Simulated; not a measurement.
Read the following structure.

```
Mn Ir
1.0
     2.86219    0.00000    0.00000
     0.00000    2.86219    0.00000
     0.00000    0.00000    3.46085
Mn Ir
1 1
Cartesian
  1.4311 1.4311 1.7304
  0.0000 0.0000 0.0000
```

> Summarise the structure in words.

This is MnIr. Space group: P4/mmm (No. 123). Lattice: primitive tetragonal. Type of structure: CuAu (L1₀) type. Atoms per cell: 2 (1 Mn, 1 Ir). Each Mn has eight Ir and four Mn in a distorted cuboctahedral arrangement (2.66 Å to Ir, 2.86 Å to Mn). Ir is linked to eight Mn and four Ir in a distorted cuboctahedral arrangement (2.66 Å to Mn, 2.86 Å to Ir). The bonds build a three-dimensional framework.

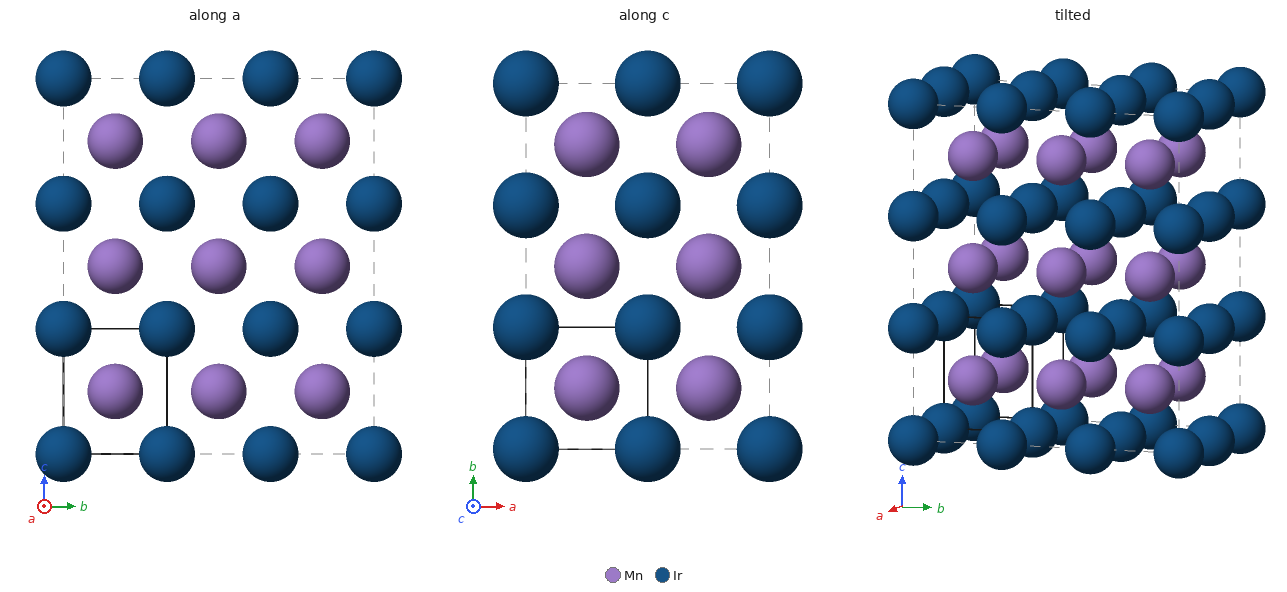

View along the a axis, along the c axis and slightly off an axis, drawn as a spheres-only model. Solid lines give the conventional unit cell, repeated here 2×3×3 times.

Its origin is a structure as deposited in the Crystallography Open Database. The cell was then strained or its atoms displaced on purpose. The program was used for an electronic-structure calculation on it.

At this level of theory the cell isn't at rest (stretched, at -15 GPa), so its distances can differ from those at equilibrium, the more so the softer the solid.

The PBEsol single point behind this (2 atoms in its input) took 25 s on one thread of Intel Xeon 6975P-C (Granite Rapids), with a peak memory of 0.68 GiB. Command: `dft run input.yaml --threads 1 --pin off --max-ram 2560MiB --backend cpu --events-out ev --progress --plain --runs-dir out`. The host was shared, and the program was a development build.
